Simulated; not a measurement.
## Geometry relaxation, with input and output: MgNi₃C

MgNi₃C (Pm-3m, 5 atoms in the cell), computed with DFT PBE, scalar-relativistic, plane waves, PAW, no spin polarisation.

The structure derives from an entry of the Crystallography Open Database. Figures and captions count atoms from 1; the log counts them from 0 in places.

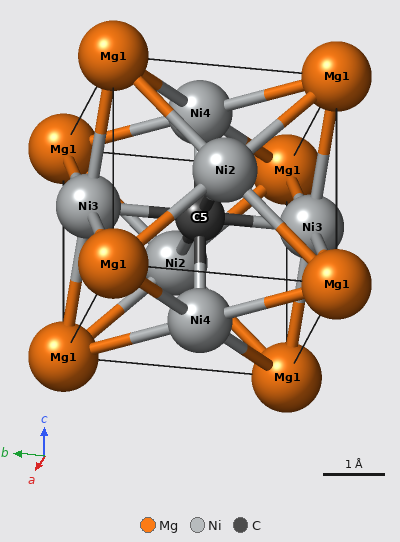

The structure as given in the input (ball-and-stick view of the cell of the calculation, seen at an oblique angle; atoms are numbered from 1 in the order of the input).

## Summary

| quantity | value |
| --- | --- |
| outcome | converged |
| space group (tolerance 0.01 Å) | Pm-3m (221) |
| electrons treated | 68 |
| free energy | −19694.5977 eV |
| Fermi energy | 14.368 eV |
| gap on the k-point mesh | none (metallic) |
| pressure | 0.01 GPa |
| final volume | 55.68 Å³ |
| largest force (length of the vector) at the end | under 0.001 eV/Å |
| final cell | a = 3.819 Å, b = 3.819 Å, c = 3.819 Å, α = 90.00°, β = 90.00°, γ = 90.00° |
| hardware | 2 threads of Arm Neoverse V1, 24 GiB of memory available, shared host |
| wall time | 17 s (CPU time 34 s) |
| peak memory | 0.41 GiB |

## Notes

The run has no spin polarisation, so a magnetic state may lie lower.

## The input
```yaml
crystal:
  lattice:
    - [3.8089, 0.0, 0.0]
    - [0.0, 3.8089, 0.0]
    - [0.0, 0.0, 3.8089]
  atoms:
    - { symbol: Mg, position: [0.0, 0.0, 0.0] }
    - { symbol: Ni, position: [0.0, 0.5, 0.5] }
    - { symbol: Ni, position: [0.5, 0.0, 0.5] }
    - { symbol: Ni, position: [0.5, 0.5, 0.0] }
    - { symbol: C, position: [0.5, 0.5, 0.5] }
basis:
  ecutwfc: 420
kpoints:
  mp_grid: { grid: [10, 10, 10] }
hamiltonian:
  xc: pbe
scf:
  occupations: { method: gaussian, width: 0.1 }
output:
  forces: true
  stress: true
  eigenvalues: true
  write_density: true
  write_potential: true
  elf: true
  volumetric_format: npy
relax:
  adjacent_minimum: "off"
  f_tol: 0.005
  max_steps: 80
  cell: { stress_tol: 0.05 }
```

Run as:
```bash
dft run input.yaml --threads 2 --pin off --max-ram 5120MiB --backend cpu --events-out ev --progress --plain --runs-dir out
```

## Log
```
Engine: dft, aarch64-unknown-linux-gnu
Pseudopotentials: kind: paw
Pseudopotential: Mg, paw, valence charge 10, recommended cutoff 420 eV (normal), Mg.paw
Pseudopotential: Ni, paw, valence charge 18, recommended cutoff 420 eV (normal), Ni.paw
Pseudopotential: C, paw, valence charge 4, recommended cutoff 420 eV (normal), C.paw
Functional definition: PBE
  parameter kappa = 0.804
  parameter beta = 0.06672455060314922
  exchange = pbe_x(kappa = kappa, mu = beta*pi^2/3)
  correlation = pbe_c(beta = beta)
Crystal: 5 atoms, lattice volume = 55.258 Å³
Basis set: ecut = 420 eV, 1045 PW (Γ), exchange–correlation on 54×54×54 points (8 copies of the dense FFT grid, shifted against one another)
Bands: 41, of which v1, the nominal top of the filled ones, is band 34 counted from 1 (33 counted from 0)
Symmetry: 48 space group operations
Space group: Pm-3m (ITA 221), of the structure as read, at distance tolerance 3.8e-5 Å
k-points: 56 of 1000
Non-local potential: Mg, projectors of the file, l = 0: 3, l = 1: 2, l = 2: 1
Non-local potential: Ni, projectors of the file, l = 0: 3, l = 1: 2, l = 2: 3, l = 3: 1
Non-local potential: C, projectors of the file, l = 0: 2, l = 1: 2, l = 2: 1
PAW form: soft (Blöchl's): semilocal exchange-correlation on the pseudo side does not see the compensation charge
PAW one-centre angular grid: Mg, 110 points (default); XC on 64 Gauss nodes
PAW one-centre angular grid: Ni, 590 points (default); XC on 64 Gauss nodes
PAW one-centre angular grid: C, 110 points (default); XC on 64 Gauss nodes
Initial density: superposition of atomic densities (neutral atoms: chi_scale 0, normalization atom), corrected by the library's trained network
Initial wavefunctions: pseudopotential atomic-orbital guess
Functional: x = pbe(κ = 0.804, μ = 0.2195149727645171), c = pbe(β = 0.06672455060314922)
SCF iter   1: F=—  HF=-19694.596006 eV  |F-HF|=—  |Δ(HF+E_count)|=         —  Δρ=3.10e-3  dr2=4.91e-3  ethr=1.77e-3  ⟨swp⟩=5.8  Hψ=7530  notcnv=0  defer=39
preconditioner: auto → Kerker (q_TF=auto, 2.824 Å⁻¹)  [metal: Δε(μ)=0.010 eV  Ē_g=7.675 eV  σ=0.100 eV  W_gap=0.06  n_scr=18 (ndim 8)  ℏωp=30.0 eV  f_vac=0.000  D(μ)=5.73/eV (n_scr^D=80)]
SCF iter   2: F=—  HF=-19694.596434 eV  |F-HF|=—  |Δ(HF+E_count)|=   4.28e-4  Δρ=1.60e-3  dr2=2.01e-3  ethr=7.22e-6  ⟨swp⟩=2.0  Hψ=4635  notcnv=0  defer=41
SCF iter   3: F=—  HF=-19694.596034 eV  |F-HF|=—  |Δ(HF+E_count)|=   4.00e-4  Δρ=5.41e-4  dr2=1.80e-4  ethr=2.96e-6  ⟨swp⟩=2.0  Hψ=2485  notcnv=0  defer=42
SCF iter   4: F=—  HF=-19694.595985 eV  |F-HF|=—  |Δ(HF+E_count)|=   4.83e-5  Δρ=3.91e-4  dr2=8.10e-5  ethr=2.65e-7  ⟨swp⟩=2.5  Hψ=3655  notcnv=0  defer=42
SCF iter   5: F=—  HF=-19694.595912 eV  |F-HF|=—  |Δ(HF+E_count)|=   7.35e-5  Δρ=1.09e-4  dr2=7.23e-6  ethr=1.19e-7  ⟨swp⟩=2.1  Hψ=2737  notcnv=0  defer=42
SCF iter   6: F=—  HF=-19694.595910 eV  |F-HF|=—  |Δ(HF+E_count)|=   1.85e-6  Δρ=2.29e-5  dr2=3.46e-7  ethr=1.06e-8  ⟨swp⟩=2.1  Hψ=2857  notcnv=0  defer=42
SCF iter   7: F=-19694.595910 eV  HF=-19694.595910 eV  |F-HF|=1.52e-8  |Δ(HF+E_count)|=   1.04e-7  Δρ=6.14e-6  dr2=2.10e-8  ethr=1.47e-10  ⟨swp⟩=12.8  Hψ=16498  notcnv=0
SCF 1 converged in 7 iterations: F = -19694.595910 eV  dr2 = 2.10e-8
  greatest PAW one-centre occupation: 1.001 electrons in one spin orbital (limit 2), on the Ni atom at site 2 (counted from 0), in its partial waves of l = 1
relax step   1: F+E_penalty+E_count = -19694.59590984 eV  Δ(F+E_penalty+E_count) = +0.000e0 eV  max|allowed force component| = 2.739e-28 eV/Å  Δτ_max = 0.0000 Å  P = +1.370 GPa  Ω = 55.258 Å³  (7 SCF iters, dr2 threshold 1.00e-7 eV, accepted)
Crystal: 5 atoms, lattice volume = 55.476 Å³
Initial density: handed on by an earlier stage of this run
Initial wavefunctions: those handed on with the density
iter 1 solved again at ethr=6.28e-7 eV; its pass at ethr=3.10e-3 eV (dr2=4.27e-4 eV) is discarded
SCF iter   1: F=—  HF=-19694.597201 eV  |F-HF|=—  |Δ(HF+E_count)|=         —  Δρ=8.77e-4  dr2=3.43e-4  ethr=6.28e-7  ⟨swp⟩=2.0  Hψ=9615  notcnv=0
preconditioner: auto → Kerker (q_TF=auto, 2.822 Å⁻¹)  [metal: Δε(μ)=0.019 eV  Ē_g=7.647 eV  σ=0.100 eV  W_gap=0.11  n_scr=18 (ndim 8)  ℏωp=29.9 eV  f_vac=0.000  D(μ)=5.91/eV (n_scr^D=80)]
SCF iter   2: F=—  HF=-19694.597104 eV  |F-HF|=—  |Δ(HF+E_count)|=   9.71e-5  Δρ=3.70e-4  dr2=8.25e-5  ethr=5.05e-7  ⟨swp⟩=1.0  Hψ=2296  notcnv=0
SCF iter   3: F=—  HF=-19694.597089 eV  |F-HF|=—  |Δ(HF+E_count)|=   1.57e-5  Δρ=8.42e-5  dr2=4.57e-6  ethr=1.21e-7  ⟨swp⟩=2.0  Hψ=2643  notcnv=0
SCF iter   4: F=—  HF=-19694.597088 eV  |F-HF|=—  |Δ(HF+E_count)|=   5.02e-7  Δρ=3.22e-5  dr2=6.08e-7  ethr=6.72e-9  ⟨swp⟩=2.0  Hψ=3022  notcnv=0
iter 5 did not close the SCF: its close was put off for the readings that it lacked (scf_convergence_deferred on its scf_iter line)
SCF iter   5: F=-19694.597088 eV  HF=-19694.597088 eV  |F-HF|=4.72e-8  |Δ(HF+E_count)|=   1.17e-7  Δρ=6.42e-6  dr2=6.32e-8  ethr=8.95e-10  ⟨swp⟩=1.1  Hψ=2327  notcnv=0
SCF iter   6: F=-19694.597088 eV  HF=-19694.597088 eV  |F-HF|=5.22e-9  |Δ(HF+E_count)|=   1.54e-8  Δρ=2.51e-6  dr2=6.76e-9  ethr=9.29e-11  ⟨swp⟩=6.0  Hψ=14398  notcnv=0
SCF 2 converged in 6 iterations: F = -19694.597088 eV  dr2 = 6.76e-9
  greatest PAW one-centre occupation: 1.001 electrons in one spin orbital (limit 2), on the Ni atom at site 3 (counted from 0), in its partial waves of l = 1
relax step   2: F+E_penalty+E_count = -19694.59708798 eV  Δ(F+E_penalty+E_count) = -1.178e-3 eV  max|allowed force component| = 1.846e-29 eV/Å  Δτ_max = 0.0000 Å  P = +0.667 GPa  Ω = 55.476 Å³  energy of the carried Pulay correction = -2.015e-4 eV  (6 SCF iters, dr2 threshold 5.00e-7 eV, accepted)
Crystal: 5 atoms, lattice volume = 55.683 Å³
iter 1 solved again at ethr=5.83e-7 eV; its pass at ethr=3.10e-3 eV (dr2=3.96e-4 eV) is discarded
SCF iter   1: F=—  HF=-19694.597438 eV  |F-HF|=—  |Δ(HF+E_count)|=         —  Δρ=8.33e-4  dr2=3.11e-4  ethr=5.83e-7  ⟨swp⟩=2.0  Hψ=9565  notcnv=0
preconditioner: auto → Kerker (q_TF=auto, 2.821 Å⁻¹)  [metal: Δε(μ)=0.019 eV  Ē_g=7.621 eV  σ=0.100 eV  W_gap=0.11  n_scr=18 (ndim 8)  ℏωp=29.9 eV  f_vac=0.000  D(μ)=5.91/eV (n_scr^D=80)]
SCF iter   2: F=—  HF=-19694.597347 eV  |F-HF|=—  |Δ(HF+E_count)|=   9.09e-5  Δρ=3.52e-4  dr2=7.51e-5  ethr=4.58e-7  ⟨swp⟩=1.0  Hψ=2296  notcnv=0
SCF iter   3: F=—  HF=-19694.597333 eV  |F-HF|=—  |Δ(HF+E_count)|=   1.41e-5  Δρ=7.83e-5  dr2=4.08e-6  ethr=1.10e-7  ⟨swp⟩=2.0  Hψ=2643  notcnv=0
SCF iter   4: F=—  HF=-19694.597333 eV  |F-HF|=—  |Δ(HF+E_count)|=   4.33e-7  Δρ=3.10e-5  dr2=5.77e-7  ethr=6.00e-9  ⟨swp⟩=2.0  Hψ=3033  notcnv=0
iter 5 did not close the SCF: its close was put off for the readings that it lacked (scf_convergence_deferred on its scf_iter line)
SCF iter   5: F=-19694.597332 eV  HF=-19694.597333 eV  |F-HF|=4.42e-8  |Δ(HF+E_count)|=   1.12e-7  Δρ=6.30e-6  dr2=5.95e-8  ethr=8.49e-10  ⟨swp⟩=1.2  Hψ=2327  notcnv=0
SCF iter   6: F=-19694.597332 eV  HF=-19694.597332 eV  |F-HF|=4.72e-9  |Δ(HF+E_count)|=   1.50e-8  Δρ=2.41e-6  dr2=6.16e-9  ethr=8.75e-11  ⟨swp⟩=5.9  Hψ=14511  notcnv=0
SCF 3 converged in 6 iterations: F = -19694.597332 eV  dr2 = 6.16e-9
relax step   3: F+E_penalty+E_count = -19694.59733249 eV  Δ(F+E_penalty+E_count) = -2.445e-4 eV  max|allowed force component| = 1.788e-28 eV/Å  Δτ_max = 0.0000 Å  P = +0.008 GPa  Ω = 55.683 Å³  energy of the carried Pulay correction = -3.934e-4 eV  (6 SCF iters, dr2 threshold 5.00e-7 eV, accepted)
Initial wavefunctions: pseudopotential atomic-orbital guess (no wavefunctions were taken with the density)
iter 1 solved again at ethr=5.08e-8 eV; its pass at ethr=3.10e-3 eV (dr2=3.46e-5 eV) is discarded
SCF iter   1: F=—  HF=-19694.597761 eV  |F-HF|=—  |Δ(HF+E_count)|=         —  Δρ=2.10e-5  dr2=4.70e-8  ethr=5.08e-8  ⟨swp⟩=3.0  Hψ=14322  notcnv=0
preconditioner: auto → Kerker (q_TF=auto, 2.821 Å⁻¹)  [metal: Δε(μ)=0.020 eV  Ē_g=7.619 eV  σ=0.100 eV  W_gap=0.11  n_scr=18 (ndim 8)  ℏωp=29.9 eV  f_vac=0.000  D(μ)=5.94/eV (n_scr^D=80)]
SCF iter   2: F=—  HF=-19694.597712 eV  |F-HF|=—  |Δ(HF+E_count)|=   4.95e-5  Δρ=1.17e-5  dr2=1.62e-8  ethr=6.90e-11  ⟨swp⟩=2.2  Hψ=4297  notcnv=0
SCF iter   3: F=—  HF=-19694.597712 eV  |F-HF|=—  |Δ(HF+E_count)|=   1.28e-8  Δρ=2.47e-6  dr2=1.45e-9  ethr=2.39e-11  ⟨swp⟩=2.0  Hψ=3317  notcnv=0
SCF iter   4: F=—  HF=-19694.597712 eV  |F-HF|=—  |Δ(HF+E_count)|=  2.36e-10  Δρ=9.39e-7  dr2=6.36e-10  ethr=2.13e-12  ⟨swp⟩=2.0  Hψ=3809  notcnv=0
SCF iter   5: F=—  HF=-19694.597712 eV  |F-HF|=—  |Δ(HF+E_count)|=  9.82e-11  Δρ=3.58e-7  dr2=1.73e-10  ethr=1.00e-12  ⟨swp⟩=1.1  Hψ=2302  notcnv=0
SCF iter   6: F=-19694.597712 eV  HF=-19694.597712 eV  |F-HF|=2.91e-11  |Δ(HF+E_count)|=  8.00e-11  Δρ=1.96e-7  dr2=2.51e-11  ethr=1.00e-12  ⟨swp⟩=5.9  Hψ=10881  notcnv=0
SCF 4 converged in 6 iterations: F = -19694.597712 eV  dr2 = 2.51e-11
relax step   4: F+E_penalty+E_count = -19694.59771156 eV  Δ(F+E_penalty+E_count) = -3.791e-4 eV  max|allowed force component| = 4.223e-29 eV/Å  Δτ_max = 0.0000 Å  P = +0.014 GPa  Ω = 55.683 Å³  stress off target by 1.36e-2 GPa  SCF on the basis re-selected at this cell (its energy is not comparable with the rows above)  (6 SCF iters)
```

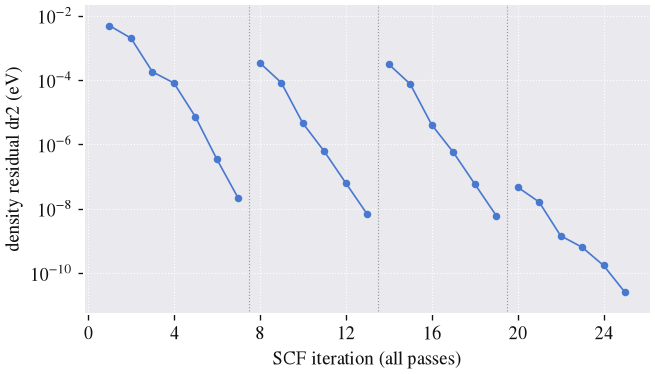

Convergence of the self-consistent field: density residual dr2 against the SCF iteration. The dotted lines part the SCF passes of the relaxation: geometry steps, rejected trials and re-solves on a re-selected basis. The passes take 7, 6, 6 and 6 iterations.

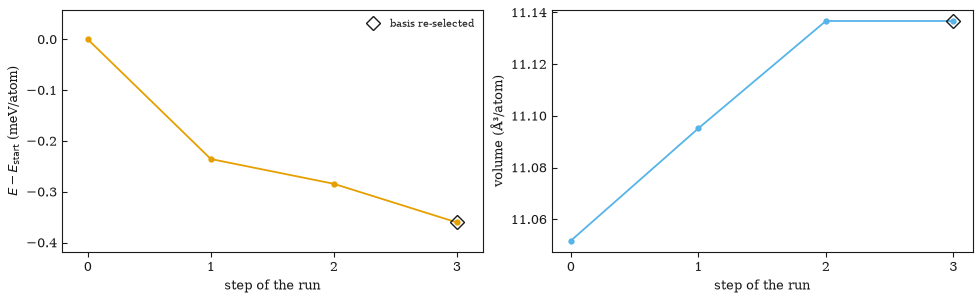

Progress of the relaxation, step by step (the first geometry is step 0 here and step 1 in the log). No atom moves by more than 0.005 Å relative to the cell. Over 2 geometry steps the energy falls by 0.3 meV per atom. All forces vanish by symmetry, so only the cell relaxes. Pressure: 1.37 GPa at the start and 0.01 GPa at the end. A last SCF at the same geometry on a re-selected plane-wave basis shifts the energy by −0.1 meV per atom.

```
basis re-selected at this cell: Δ(F+E_penalty+E_count) = -3.791e-4 eV, ΔP = +0.005 GPa vs the last step (what re-selecting the basis moved, of the pressure what is left beyond the Pulay correction that the steps carried, after the strain that the cell walked since its last selection, with what the two solves' SCF thresholds leave and, on support functions, any second-order correction that the steps lacked; it is no measure of the basis error at this ecutwfc). This SCF's stress stands 1.36e-2 GPa from its target on what of the cell is left free (relax.cell.stress_tol is 5.00e-2 GPa) and its largest allowed force component is 4.22e-29 eV/Å (relax.f_tol is 5.00e-3 eV/Å): within both
SCF converged after 6 iterations
Free energy (F): -19694.597712 eV
Harris-Foulkes:  -19694.597712 eV  (|F-HF|=2.91e-11)
Internal energy: -19694.568005 eV  (E = F + TS)
E sigma→0 (E₀):  -19694.582858 eV
Entropy (-TS):   -0.029706 eV (-5.941 meV/atom)
Fermi energy:    14.367676 eV
--- Per-component energies (eV) ---
  E_band       = -1302.100551
  E_kinetic    = 1015.917120
  E_local      = -13264.875471  (includes V_loc(G=0)·N_el)
  E_nonlocal   = 2033.440265
  E_hartree    = 5479.183212
  E_xc         = -332.546418
  E_vxc        = -426.543883  (∫ρ·V_xc dr)
  E_paw        = -5284.971312  (= ΣΔE_a)
  E_vpaw       = -1618.407351  (= ΣTr[D̂ρ^β])
  E_aug_tail   = 0.001923  (compensation charges beyond the density's cutoff)
  E_ewald      = -9340.717324
  E_smearing   = -0.029706  (= −TS)
  E_closure    = 0.000000  (closes the sum)
  Σ components = -19694.597712   (vs F -19694.597712, Δ=0.00e0)
--- Forces (eV/Å), atoms counted from 1 ---
  atom   1  Mg    -0.00000000    -0.00000000     0.00000000
  atom   2  Ni    -0.00000000    -0.00000000     0.00000000
  atom   3  Ni     0.00000000     0.00000000     0.00000000
  atom   4  Ni     0.00000000     0.00000000     0.00000000
  atom   5  C      0.00000000    -0.00000000    -0.00000000
  max |Σ_I F_I| component: 5.00e-29 eV/Å
--- Stress (GPa, compression-positive) ---
        0.013644       0.000000      -0.000000
        0.000000       0.013644       0.000000
       -0.000000       0.000000       0.013644
  P = ⅓ Tr σ = 0.0136 GPa (0.136 kbar)
--- Band table (eV; the first three rows and the last of 56) ---
  k-point 0: bands = ["-88.8647", "-88.8533", "-88.8533", "-60.6814", "-49.6943", "-49.6943", "-49.6943", "-49.0553", "-49.0553", "-49.0553", "-49.0482", "-49.0482", "-49.0482", "-27.4365", "-27.4365", "-27.4365", "0.9022", "8.1552", "10.9862", "10.9862", "10.9862", "11.0853", "11.0853", "11.0853", "11.3804", "11.3804", "12.7532", "12.7532", "13.0302", "13.0302", "13.0302", "13.6586", "13.6586", "13.6586", "13.9247", "17.5561", "19.3580", "19.3580", "19.6253", "19.6253", "19.6253"]
  k-point 1: bands = ["-88.8645", "-88.8535", "-88.8533", "-60.6814", "-49.6943", "-49.6943", "-49.6942", "-49.0555", "-49.0552", "-49.0552", "-49.0485", "-49.0485", "-49.0483", "-27.4368", "-27.4365", "-27.4365", "0.9640", "8.1882", "10.5216", "10.7308", "10.7308", "11.1020", "11.3045", "11.3045", "11.4242", "11.4412", "12.7538", "12.8977", "13.0122", "13.0364", "13.0364", "13.6587", "13.7239", "13.7239", "13.8913", "17.6345", "18.7993", "19.3964", "19.6741", "19.6741", "20.4393"]
  k-point 2: bands = ["-88.8638", "-88.8543", "-88.8533", "-60.6814", "-49.6941", "-49.6941", "-49.6937", "-49.0560", "-49.0547", "-49.0547", "-49.0491", "-49.0491", "-49.0484", "-27.4374", "-27.4365", "-27.4365", "1.1363", "8.2008", "9.8175", "10.4483", "10.4483", "11.1473", "11.3673", "11.4895", "11.4895", "11.6136", "12.7540", "12.9633", "12.9909", "13.0426", "13.0426", "13.6589", "13.7930", "13.9159", "13.9159", "17.7829", "18.3921", "19.5172", "19.7985", "19.7985", "21.6565"]
  k-point 55: bands = ["-88.8571", "-88.8571", "-88.8571", "-60.6813", "-49.7510", "-49.6632", "-49.6632", "-49.0787", "-49.0787", "-49.0787", "-49.0271", "-49.0271", "-49.0271", "-27.4383", "-27.4383", "-27.4383", "3.3222", "7.4950", "7.4950", "7.4950", "10.6024", "12.0145", "12.0145", "12.0145", "12.3329", "12.3329", "12.3329", "13.3240", "13.3240", "13.3573", "13.3573", "13.3573", "13.7170", "13.7170", "13.7170", "15.5457", "15.5457", "15.5457", "18.8978", "23.8398", "23.8398"]
--- Relaxed structure (3 steps of the walk, 3 accepted, 1 SCFs on fresh bases) ---
  F+E_penalty+E_count = -19694.59771156 eV   max|allowed force component| = 4.223e-29 eV/Å   (the final SCF, on the basis selected at the relaxed cell)
  cell:  # Å, volume = 55.6833 Å³
    - [3.8186363946606448, -1.6450651608307639e-34, -3.209883240645393e-35]
    - [-1.6450651608307639e-34, 3.8186363946606448, 0.0]
    - [-1.6049416203226965e-35, 0.0, 3.8186363946606448]
  atoms:
    - { symbol: Mg, position: [5.73057996702837e-35, 9.05937274196777e-36, -3.3709293923610626e-36] }
    - { symbol: Ni, position: [-1.432644991718003e-35, 0.49999999999999994, 0.49999999999999994] }
    - { symbol: Ni, position: [0.49999999999999994, 4.845711001752131e-36, 0.49999999999999994] }
    - { symbol: Ni, position: [0.49999999999999994, 0.49999999999999994, 8.427323480806844e-37] }
    - { symbol: C, position: [0.49999999999999994, 0.49999999999999994, 0.49999999999999994] }
```

## Trajectory as extended XYZ (Å, eV, eV/Å), 4 frames, from step=1 to step=4
```
5
Lattice="3.8089 0.0000 0.0000 0.0000 3.8089 0.0000 0.0000 0.0000 3.8089" Properties=species:S:1:pos:R:3:forces:R:3 step=1 energy=-19694.59591 pressure_GPa=1.37
Mg    0.0000    0.0000    0.0000    0.0000   0.0000   0.0000
Ni    0.0000    1.9044    1.9044    0.0000   0.0000   0.0000
Ni    1.9044    0.0000    1.9044    0.0000   0.0000   0.0000
Ni    1.9044    1.9044    0.0000    0.0000   0.0000   0.0000
C     1.9044    1.9044    1.9044    0.0000   0.0000   0.0000
5
Lattice="3.8139 0.0000 0.0000 0.0000 3.8139 0.0000 0.0000 0.0000 3.8139" Properties=species:S:1:pos:R:3:forces:R:3 step=2 energy=-19694.59709 pressure_GPa=0.67
Mg    0.0000    0.0000    0.0000    0.0000   0.0000   0.0000
Ni    0.0000    1.9069    1.9069    0.0000   0.0000   0.0000
Ni    1.9069    0.0000    1.9069    0.0000   0.0000   0.0000
Ni    1.9069    1.9069    0.0000    0.0000   0.0000   0.0000
C     1.9069    1.9069    1.9069    0.0000   0.0000   0.0000
5
Lattice="3.8186 0.0000 0.0000 0.0000 3.8186 0.0000 0.0000 0.0000 3.8186" Properties=species:S:1:pos:R:3:forces:R:3 step=3 energy=-19694.59733 pressure_GPa=0.01
Mg    0.0000    0.0000    0.0000    0.0000   0.0000   0.0000
Ni    0.0000    1.9093    1.9093    0.0000   0.0000   0.0000
Ni    1.9093    0.0000    1.9093    0.0000   0.0000   0.0000
Ni    1.9093    1.9093    0.0000    0.0000   0.0000   0.0000
C     1.9093    1.9093    1.9093    0.0000   0.0000   0.0000
5
Lattice="3.8186 0.0000 0.0000 0.0000 3.8186 0.0000 0.0000 0.0000 3.8186" Properties=species:S:1:pos:R:3:forces:R:3 step=4 energy=-19694.59771 pressure_GPa=0.01
Mg    0.0000    0.0000    0.0000    0.0000   0.0000   0.0000
Ni    0.0000    1.9093    1.9093    0.0000   0.0000   0.0000
Ni    1.9093    0.0000    1.9093    0.0000   0.0000   0.0000
Ni    1.9093    1.9093    0.0000    0.0000   0.0000   0.0000
C     1.9093    1.9093    1.9093    0.0000   0.0000   0.0000
```

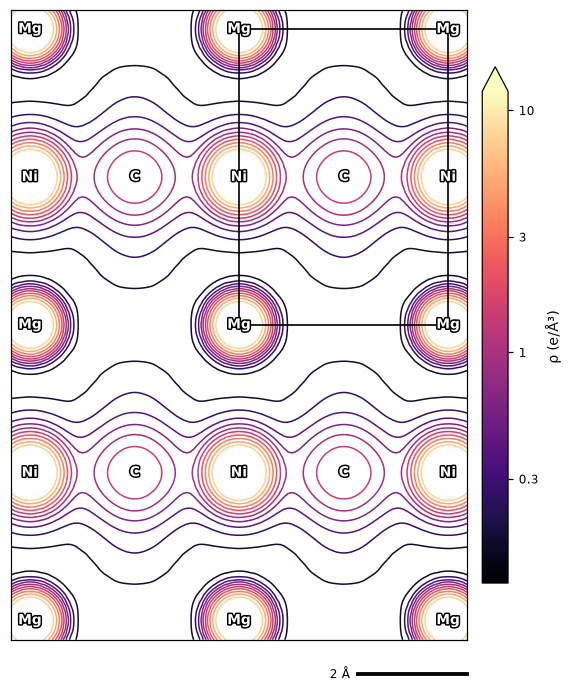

Valence charge density (pseudo) on the (110) plane of the conventional cell. Atoms in the plane: Mg, Ni and C. Ni–C (1.91 Å): the density is about 0.8 e/Å³ at the midpoint. Mg–Ni (2.70 Å): ρ at the midpoint is about 0.18 e/Å³, with its minimum of 0.14 e/Å³ about 1.1 Å from Mg. Away from the nuclei the density in this plane falls to 0.11 e/Å³ at its lowest. The fields are those of the smooth PAW valence density.
